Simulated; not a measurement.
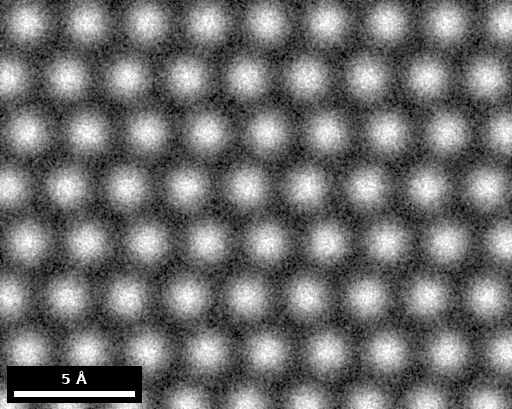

An image along [100] of one of the structures below (computed or model cells, partly hypothetical, each in its standard cell). Simulated as the projected potential of neutral atoms (B = 0.5 Å²) blurred by a 1.01 Å probe, the thin-sample limit of integrated differential phase contrast. The display is stretched by a gamma of 0.65; percentages refer to the linear signal. Shot noise was added.

A. Ti
Space group Pm-3m (No. 221). a = 2.690 Å, b = 2.690 Å, c = 2.690 Å, α = 90.00°, β = 90.00°, γ = 90.00°
| atom | site | symmetry | x | y | z |
| --- | --- | --- | --- | --- | --- |
| Ti | 1a | m-3m | 0.0000 | 0.0000 | 0.0000 |

B. Ti
Space group Pm-3n (No. 223). a = 5.235 Å, b = 5.235 Å, c = 5.235 Å, α = 90.00°, β = 90.00°, γ = 90.00°
```json
{"atom": "Ti", "site": "2a", "symmetry": "m-3.", "x": "0.0000", "y": "0.0000", "z": "0.0000"}
{"atom": "Ti", "site": "6c", "symmetry": "-4m.2", "x": "0.2500", "y": "0.0000", "z": "0.5000"}
```

C. Ti
Space group P6_3/mmc (No. 194). a = 2.864 Å, b = 2.864 Å, c = 4.540 Å, α = 90.00°, β = 90.00°, γ = 120.00°
| atom | site | symmetry | x | y | z |
| --- | --- | --- | --- | --- | --- |
| Ti | 2c | -6m2 | 0.3333 | 0.6667 | 0.2500 |

D. Ti
Space group P6/mmm (No. 191). a = 4.616 Å, b = 4.616 Å, c = 2.850 Å, α = 90.00°, β = 90.00°, γ = 120.00°
```tsv
atom	site	symmetry	x	y	z
Ti	1a	6/mmm	0.0000	0.0000	0.0000
Ti	2d	-6m2	0.3333	0.6667	0.5000
```

Q: Which of them gives this image?

C, Ti. Along [100] the projected cells are A 2.69 × 2.69 Å, 90°; B 5.24 × 5.24 Å, 90°; C 2.48 × 4.54 Å, 90°; D 2.85 × 4.00 Å, 90°. The image repeats as C does.

Structure C: coordinates from a relaxation with the program, DFT, LDA (PW92), plane waves (420 eV) with PAW, scalar-relativistic.

Timing: 4 timed runs behind this took 1.9 to 17 s of wall time each, on 2 to 4 threads of Arm Neoverse V2 or Intel Xeon Platinum 8259CL (Skylake/Cascade Lake), where recorded. Launch command of the longest: `dft run input.yaml --threads 2 --pin off --max-ram 6144MiB --backend cpu --events-out ev --progress --plain --runs-dir out`. Some hosts were shared, so the times are rough. The program was a development build.
